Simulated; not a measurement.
# Calculations on Br

Part 1: Relaxation

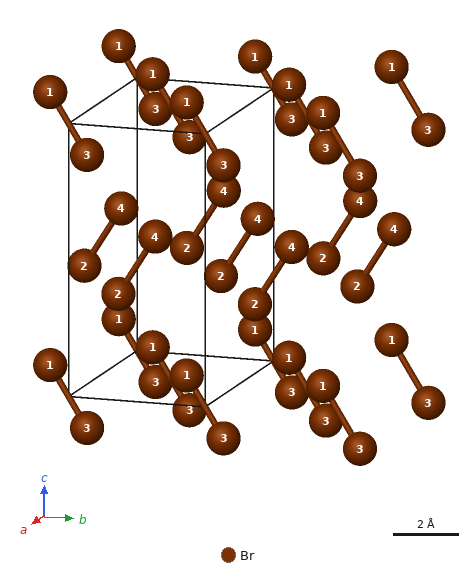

Crystalline Br (set up in Cmce) (coarse preliminary run), before the relaxation. A ball-and-stick model of the conventional cell (2 times the calculation's cell), repeated 1 × 2 × 1 with one cell outlined, seen slightly off an axis. Lengths and directions refer to the drawn axes.

Computed with DFT PBEsol, scalar-relativistic, plane waves, PAW.

Input
```yaml
crystal:
  lattice:
    - [3.335, -2.24, 0.0]
    - [3.335, 2.24, 0.0]
    - [0.0, 0.0, 8.72]
  atoms:
    - { symbol: Br, position: [0.135, 0.865, 0.11] }
    - { symbol: Br, position: [0.635, 0.365, 0.39] }
    - { symbol: Br, position: [0.865, 0.135, 0.89] }
    - { symbol: Br, position: [0.365, 0.635, 0.61] }
basis:
  ecutwfc: 420
kpoints:
  mp_grid: { grid: [6, 6, 4] }
hamiltonian:
  xc: pbesol
scf:
  occupations: { method: gaussian, width: 0.1 }
output:
  forces: true
  stress: true
  eigenvalues: true
relax:
  adjacent_minimum: "off"
  f_tol: 0.05
  max_steps: 80
  cell: { stress_tol: 0.5 }
```

Launched with:
```bash
dft run input.yaml --threads 1 --pin off --max-ram 2560MiB --backend cpu --events-out ev --progress --plain --runs-dir out
```

### Where does the relaxation end?

The largest moves relative to the cell, 0.11 Å, are those of Br1, Br2, Br3 and Br4. Br4 goes along [0 2 1]. The volume changes by −6.5 %, with a 6.670 → 7.078 Å (+6.1 %), b 4.480 → 4.039 Å (−9.8 %), c 8.720 → 8.523 Å (−2.3 %). Some distances before and after: Br1–Br2 3.313 → 2.997 Å, Br1–Br3 2.268 → 2.395 Å. The space group stays Cmce (No. 64). The energy falls by 57.8 meV per atom in 5 accepted moves (7 points after the start). Largest force component: 0.94 eV/Å at the start, 0.005 eV/Å at the end. The pressure goes from 0.96 to 0.02 GPa. The line search rejected the trial step at point 5 of the run, counted from 0. At 1 point the geometry stayed and the basis and grid were re-selected for the new cell (energy shift of 0.3 meV per atom at most each time).

After the run, drawn alike:

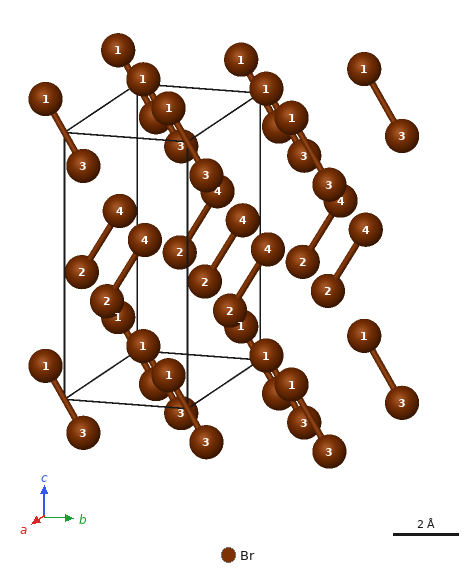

Part 2: Relaxation

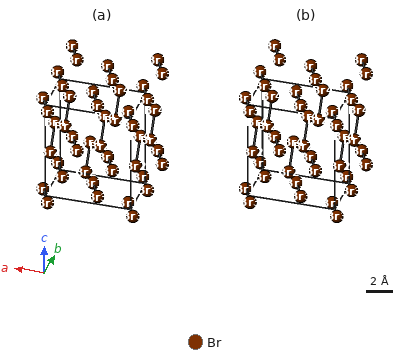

The structure of a crystal of Br (set up in Cmce) before (left) and after (right) a relaxation, at one scale.

Style: ball-and-stick. Shown: the conventional cell (2 times the calculation's cell), repeated 1 × 2 × 1 with one cell outlined, from a free direction. Lengths and directions refer to the drawn axes.

Method: DFT PBEsol, scalar-relativistic, plane waves, PAW.

The input:
```yaml
crystal:
  lattice:
    - [3.5390290425, -2.0193894969, 0.0]
    - [3.5390290425, 2.0193894969, 0.0]
    - [0.0, 0.0, 8.5227165218]
  atoms:
    - { symbol: Br, position: [0.1538694249, 0.8461305751, 0.1200768996] }
    - { symbol: Br, position: [0.6538694249, 0.3461305751, 0.3799231004] }
    - { symbol: Br, position: [0.8461305751, 0.1538694249, 0.8799231004] }
    - { symbol: Br, position: [0.3461305751, 0.6538694249, 0.6200768996] }
basis:
  ecutwfc: 420
kpoints:
  mp_grid: { grid: [8, 8, 4] }
hamiltonian:
  xc: pbesol
scf:
  occupations: { method: gaussian, width: 0.02 }
output:
  forces: true
  stress: true
  eigenvalues: true
  write_density: true
  write_potential: true
  elf: true
  volumetric_format: npy
relax:
  adjacent_minimum: "off"
  f_tol: 0.005
  max_steps: 80
  cell: { stress_tol: 0.05 }
```

Run as
```bash
dft run input.yaml --threads 1 --pin off --max-ram 2560MiB --backend cpu --events-out ev --progress --plain --runs-dir out
```

**What changed between the two?**

After 3 accepted moves (5 points after the start) the energy has fallen by 0.2 meV per atom. Largest force component: 0.0043 eV/Å at the start, 0.0022 eV/Å at the end. Pressure: 0.01 GPa at the start and −0.01 GPa at the end. The line search rejected the trial step at point 3 of the run, counted from 0. At 1 point the geometry stayed and the basis and grid were re-selected for the new cell (energy shift of less than 0.05 meV per atom at most each time). No atom moves by more than 0.005 Å relative to the cell. The drawn cell changes as follows: a 7.078 → 7.200 Å (+1.7 %), b 4.039 → 4.023 Å (−0.4 %), c 8.523 → 8.533 Å (+0.1 %); the volume changes by +1.5 %. The space group stays Cmce (No. 64). Cost: 50 s on 1 thread of Arm Neoverse V1, with other jobs on the host, peak memory 0.42 GiB.

Part 3: A change

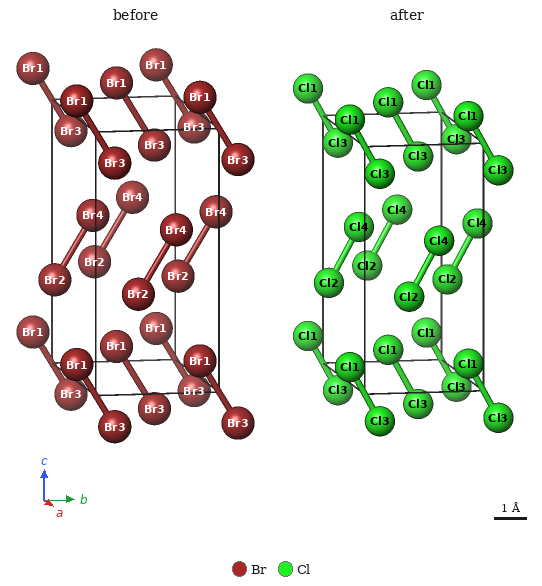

Left: a crystal of Br (set up in Cmce). Right: the same structure after one change, at the same scale. Style: ball-and-stick. Shown: the conventional cell (2 times the calculation's cell), slightly off an axis. Lengths and directions refer to the drawn axes.

Theory: DFT PBEsol, scalar-relativistic, plane waves, PAW. Settings: plane-wave cutoff 420 eV; k-point mesh 8 × 8 × 4; occupations gaussian; smearing width 0.02 eV; no spin polarisation.

Question: What distinguishes the right structure from the left one?

Answer: Every bromine atom is replaced by chlorine, which gives Cl. Cell and atoms are relaxed again (to zero pressure within 0.1 GPa, forces under 0.01 eV/Å).

Question: What does the change do?

Answer: The volume per atom goes from 30.90 to 26.72 Å³. The drawn cell changes as follows: a 7.200 → 6.892 Å (−4.3 %), b 4.023 → 3.870 Å (−3.8 %), c 8.533 → 8.014 Å (−6.1 %); the volume changes by −13.5 %. The space group stays Cmce (No. 64).
